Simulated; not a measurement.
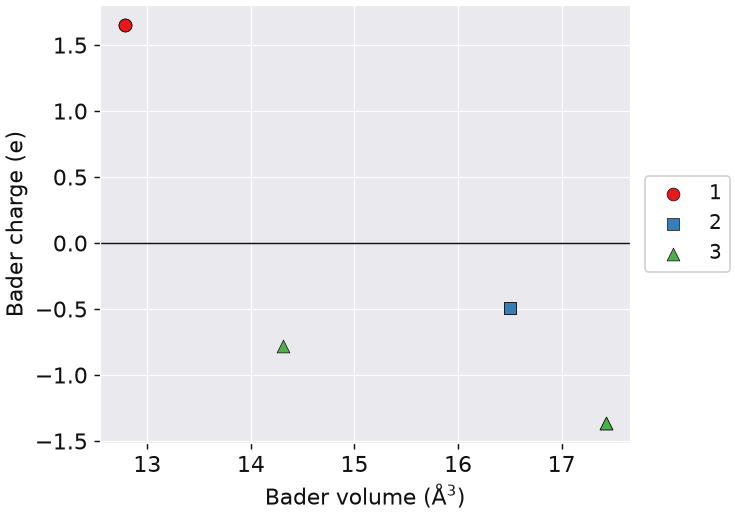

Bader charges of the atoms (positive: electrons lost), against the volumes of their basins.

The material is ZrPRu, space group P-62m (No. 189), 9 atoms in the cell; a = 6.44 Å, b = 6.44 Å, c = 3.81 Å, α = 90.00°, β = 90.00°, γ = 120.00°.

Method: DFT r2SCAN, scalar-relativistic, plane waves, PAW, no spin polarisation, 6×6×10 k mesh, 500 eV cutoff, Gaussian smearing of 0.1 eV.

### Which number is which element?

1 is Zr; 2 is Ru; 3 is P. The Bader charges are Zr +1.66 e, Ru −0.49 e and P from −1.36 to −0.78 e.

Timing: a run of the r2SCAN single point behind this needed 6.9 min of wall time on 2 threads of Intel Xeon at 2.5 GHz (Skylake/Cascade Lake). Shared host; development build.
